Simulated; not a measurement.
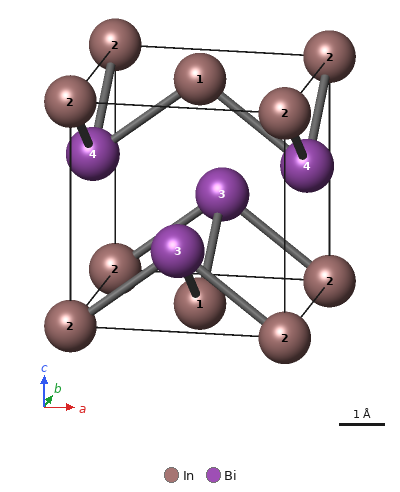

*The input geometry (ball-and-stick view of the cell of the calculation, seen slightly off an axis; atoms are numbered from 1 in the order of the input).*

**Field-gradient calculation, with input and output: InBi (part 1 of 2)**

InBi (P4/nmm, 4 atoms in the cell), computed with DFT, PBE, plane waves, PAW, no spin polarisation.

The structure derives from a Materials Project entry. Some settings of this run were made unusual or wrong on purpose. Figures and captions count atoms from 1; the log counts them from 0 in places.

**The input**
```yaml
crystal:
  lattice:
    - [4.9108192, 0.0, 0.0]
    - [0.0, 4.9108192, 0.0]
    - [0.0, 0.0, 5.22228251]
  atoms:
    - { symbol: In, position: [0.5, 0.5, 0.0] }
    - { symbol: In, position: [0.0, 0.0, 0.0] }
    - { symbol: Bi, position: [0.5, 0.0, 0.36001422] }
    - { symbol: Bi, position: [0.0, 0.5, 0.63998578] }
kpoints:
  mp_grid: { grid: [6, 6, 6] }
scf:
  occupations: { method: fermi_dirac, width: 5.0 }
  max_iter: 50
hamiltonian:
  xc: pbe
  pseudopotentials: { kind: paw }
output:
  forces: true
  stress: true
  populations: true
  efg:
    quadrupole_moments_barn: { In: 0.772, Bi: -0.516 }
    contact_densities: true
```

Run as:
```bash
dft run input.yaml --threads 1 --pin off --max-ram 3072MiB --backend cpu --events-out ev --progress --plain --runs-dir out
```

**Output**
```
band count auto-derived: 263 (N_el = 56.0; filled up to band 28; 34 by the electrons, moments and atoms)
In, Bi: output.efg is read without spin–orbit coupling, which moves field gradients at and beside such atoms by some per cent and up to a factor of two; PAW files take it under magnetization.noncollinear and magnetization.spin_orbit
Engine: dft, x86_64-unknown-linux-gnu
Pseudopotentials: kind: paw
Pseudopotential: In, paw, valence charge 13, recommended cutoff 420 eV (normal), In.paw
Pseudopotential: Bi, paw, valence charge 15, recommended cutoff 420 eV (normal), Bi.paw
Functional definition: PBE
  parameter kappa = 0.804
  parameter beta = 0.06672455060314922
  exchange = pbe_x(kappa = kappa, mu = beta*pi^2/3)
  correlation = pbe_c(beta = beta)
Crystal: 4 atoms, lattice volume = 125.941 Å³
Basis set: ecut = 420 eV, 2469 PW (Γ), exchange–correlation on 72×72×72 points (8 copies of the dense FFT grid, shifted against one another)
Bands: 263, of which v1, the nominal top of the filled ones, is band 28 counted from 1 (27 counted from 0)
Symmetry: 16 space group operations
Space group: P4/nmm (ITA 129), of the structure as read, at distance tolerance 5.0e-5 Å
k-points: 40 of 216
Non-local potential: In, projectors of the file, l = 0: 2, l = 1: 2, l = 2: 2, l = 3: 2
Non-local potential: Bi, projectors of the file, l = 0: 2, l = 1: 2, l = 2: 2, l = 3: 2
PAW form: soft (Blöchl's): semilocal exchange-correlation on the pseudo side does not see the compensation charge
PAW one-centre angular grid: In, 590 points (default); XC on 64 Gauss nodes
PAW one-centre angular grid: Bi, 590 points (default); XC on 64 Gauss nodes
Initial density: superposition of atomic densities (neutral atoms: chi_scale 0, normalization atom), corrected by the library's trained network
Initial wavefunctions: pseudopotential atomic-orbital guess
Functional: x = pbe(κ = 0.804, μ = 0.2195149727645171), c = pbe(β = 0.06672455060314922)
SCF iter   1: F=—  HF=-36078.349612 eV  |F-HF|=—  |Δ(HF+E_count)|=         —  Δρ=5.38e-2  dr2=5.58e0  ethr=1.77e-3  ⟨swp⟩=4.7  Hψ=42620  notcnv=0
preconditioner: auto → Kerker (q_TF=auto, 2.384 Å⁻¹)  [metal: Δε(μ)=0.056 eV  Ē_g=60.291 eV  σ=5.000 eV  W_gap=0.00  n_scr=26 (ndim 8)  ℏωp=24.8 eV  f_vac=0.000  D(μ)=2.20/eV (n_scr^D=14)]
SCF iter   2: F=—  HF=-36076.945589 eV  |F-HF|=—  |Δ(HF+E_count)|=    1.40e0  Δρ=1.95e-2  dr2=1.03e0  ethr=1.77e-3  ⟨swp⟩=1.0  Hψ=12120  notcnv=0
SCF iter   3: F=—  HF=-36076.690084 eV  |F-HF|=—  |Δ(HF+E_count)|=   2.56e-1  Δρ=9.98e-3  dr2=2.59e-1  ethr=1.77e-3  ⟨swp⟩=1.0  Hψ=10520  notcnv=0
SCF iter   4: F=—  HF=-36076.618140 eV  |F-HF|=—  |Δ(HF+E_count)|=   7.19e-2  Δρ=2.13e-3  dr2=9.50e-3  ethr=4.63e-4  ⟨swp⟩=1.0  Hψ=10520  notcnv=0
SCF iter   5: F=—  HF=-36076.617762 eV  |F-HF|=—  |Δ(HF+E_count)|=   3.78e-4  Δρ=7.00e-4  dr2=7.81e-4  ethr=1.70e-5  ⟨swp⟩=1.1  Hψ=10568  notcnv=0
SCF iter   6: F=—  HF=-36076.617820 eV  |F-HF|=—  |Δ(HF+E_count)|=   5.82e-5  Δρ=1.96e-4  dr2=6.26e-5  ethr=1.40e-6  ⟨swp⟩=1.9  Hψ=12587  notcnv=0
SCF iter   7: F=—  HF=-36076.617786 eV  |F-HF|=—  |Δ(HF+E_count)|=   3.46e-5  Δρ=4.59e-5  dr2=2.78e-6  ethr=1.12e-7  ⟨swp⟩=2.0  Hψ=13341  notcnv=0
SCF iter   8: F=—  HF=-36076.617786 eV  |F-HF|=—  |Δ(HF+E_count)|=   2.25e-7  Δρ=7.73e-6  dr2=1.33e-7  ethr=4.96e-9  ⟨swp⟩=2.0  Hψ=12236  notcnv=0
SCF iter   9: F=-36076.617786 eV  HF=-36076.617786 eV  |F-HF|=8.03e-9  |Δ(HF+E_count)|=   1.70e-8  Δρ=2.55e-6  dr2=1.91e-8  ethr=1.79e-10  ⟨swp⟩=9.7  Hψ=44553  notcnv=0
SCF 1 converged in 9 iterations: F = -36076.617786 eV  dr2 = 1.91e-8
  greatest PAW one-centre occupation: 0.975 electrons in one spin orbital (limit 2), on the Bi atom at site 3 (counted from 0), in its partial waves of l = 2
```

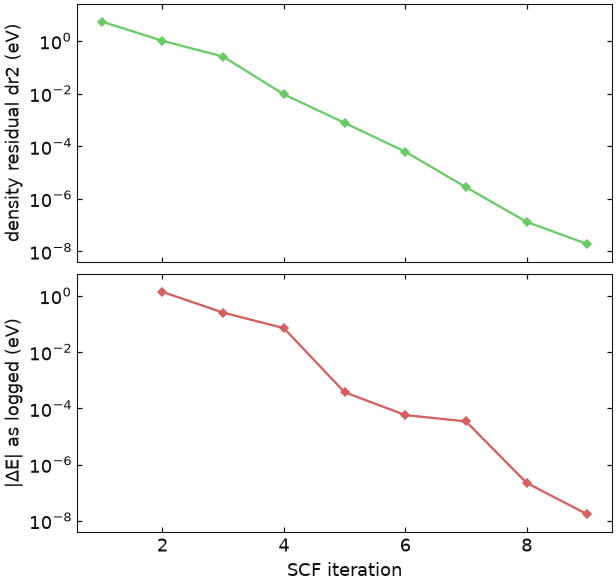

*Convergence of the self-consistent field: density residual dr2 and size of the energy change against the SCF iteration.*

The residual falls at every step.

```
SCF converged after 9 iterations
Free energy (F): -36076.617786 eV
Harris-Foulkes:  -36076.617786 eV  (|F-HF|=8.03e-9)
Internal energy: -35894.879625 eV  (E = F + TS)
E sigma→0 (E₀):  -35985.748706 eV
Entropy (-TS):   -181.738161 eV (-45434.540 meV/atom)
Fermi energy:    7.330504 eV
--- Per-component energies (eV) ---
  E_band       = -267.982052
  E_kinetic    = 1128.365913
  E_local      = -5302.634939  (includes V_loc(G=0)·N_el)
  E_nonlocal   = 1861.263130
  E_hartree    = 1844.321584
  E_xc         = -721.849846
  E_vxc        = -474.171630  (∫ρ·V_xc dr)
  E_paw        = -29629.646972  (= ΣΔE_a)
  E_vpaw       = -1169.448586  (= ΣTr[D̂ρ^β])
  E_aug_tail   = -0.000836  (compensation charges beyond the density's cutoff)
  E_ewald      = -5074.697660
  E_smearing   = -181.738161  (= −TS)
  E_closure    = 0.000000  (closes the sum)
  Σ components = -36076.617786   (vs F -36076.617786, Δ=0.00e0)
--- Forces (eV/Å), atoms counted from 1 ---
  atom   1  In     0.00000000     0.00000000     0.00000000
  atom   2  In     0.00000000     0.00000000    -0.00000000
  atom   3  Bi     0.00000000     0.00000000     3.26918072
  atom   4  Bi     0.00000000     0.00000000    -3.26918072
  max |Σ_I F_I| component: 0.00e0 eV/Å
--- Stress (GPa, compression-positive) ---
       53.445426       0.000000       0.000000
        0.000000      53.445426       0.000000
        0.000000       0.000000      51.497762
  P = ⅓ Tr σ = 52.7962 GPa (527.962 kbar)
--- PAW observables at the nuclei: V_zz in 10²¹ V/m², potentials from the cell's mean, atoms counted from 1 ---
  atom   1  In V_zz =    +0.227218   η = 0.0000   by run symmetry: allowed   C_q = +4.2415 MHz
            electrostatic potential = -7936.050789 V   contact ρ = 1133041.608393 e/Å³
  atom   2  In V_zz =    +0.227218   η = 0.0000   by run symmetry: allowed   C_q = +4.2415 MHz
            electrostatic potential = -7936.050789 V   contact ρ = 1133041.608393 e/Å³
  atom   3  Bi V_zz =    +0.114203   η = 0.0000   by run symmetry: allowed   C_q = -1.4249 MHz
            electrostatic potential = -17828.907840 V   contact ρ = 17905966.910690 e/Å³
  atom   4  Bi V_zz =    +0.114203   η = 0.0000   by run symmetry: allowed   C_q = -1.4249 MHz
            electrostatic potential = -17828.907840 V   contact ρ = 17905966.910690 e/Å³
--- Band table (eV; the first three rows and the last of 40) ---
  k-point 0: bands = ["-14.2120", "-14.2111", "-14.2111", "-14.2105", "-14.1984", "-14.1984", "-14.1818", "-14.1787", "-14.1766", "-14.1474", ... 53 levels left out ..., "29.9957", "30.6982", "30.8116", "30.8970", "30.8970", "30.9455", "31.9407", "32.1793", "32.9606", "32.9606", "33.1660", "33.6399", "33.6493", "33.6493", "33.9386", "34.0317", "34.6819", "34.7196", "34.7196", "34.7893", "35.3895", "35.7098", "35.7151", "35.7151", "35.8572", "35.8572", "36.5446", "36.8904", "37.3610",
      "38.7162", "38.7162", "38.8187", "38.9888", "39.1270", "39.1270", "39.5369", "39.8891", "39.9163", "41.6397", "43.6219", "43.6219", "43.7972", "43.7972", "43.8708", "44.0765", "44.7128", "44.8365", "44.8365", "45.5836", "46.2501", "46.2501", "47.1870", "47.1870", "47.6503", "48.2934", "49.4113", "49.4113", "49.6695", "49.9406", "49.9406", "49.9509", "50.2291", "50.4401", "51.0005", "51.5194", "52.1350", "52.1350", "52.1566", "52.2505",
      "53.0078", "53.1257", "53.1257", "53.8173", "54.1636", "54.1636", "54.8895", "55.1294", "55.4702", "55.9105", "56.2224", "56.2598", "56.2598", "56.8507", "56.8507", "57.0068", "57.1183", "57.1183", "58.3308", "58.3308", "58.4344", "58.6838", "59.0547", "59.0617", "59.0617", "59.5036", "59.7817", "59.7817", "60.7823", "60.9073", "60.9263", "60.9263", "61.1106", "61.3944", "61.8514", "61.9113", "62.5706", "62.5706", "62.8393", "63.5274",
      "63.6859", "63.7311", "63.9916", "63.9916", "64.0640", "64.0702", "64.3248", "64.3248", "64.5917", "64.5917", "65.0969", "65.6461", "65.8688", "65.8688", "66.1560", "66.4015", "66.8420", "66.8420", "66.9051", "67.4630", "67.6159", "69.4720", "69.4720", "70.2262", "70.4014", "70.4014", "70.4932", "70.7049", "70.8956", "71.6213", "71.7702", "71.7702", "71.8029", "71.8036", "72.4817", "72.7140", "73.4062", "73.4062", "73.4768", "73.4768",
      "74.2447", "74.4701", "74.6289", "74.9493", "74.9493", "75.6293", "75.6293", "75.7077", "75.8840", "75.8840", "76.4316", "77.5869", "77.5869", "78.0203", "78.3254", "78.3611", "78.3965", "78.3965", "79.5383", "79.5977", "80.0119", "80.8375", "80.8375", "81.0190", "81.0190", "81.6135", "81.7183", "81.7183", "82.2180", "82.3264", "82.3896", "82.4308", "82.8614", "82.9182", "83.0596", "83.3618", "83.3618", "83.3711", "83.4529", "83.4529",
      "83.8253", "84.3406", "84.4877", "84.6903", "84.9318", "84.9318", "85.0999", "85.2436", "85.2436", "85.6265", "85.7189"]
```

A run of the calculation behind this (4 atoms in its input) took 46 s (wall time) on one thread of Intel Xeon 6975P-C (Granite Rapids). The host was shared, and the program was a development build.
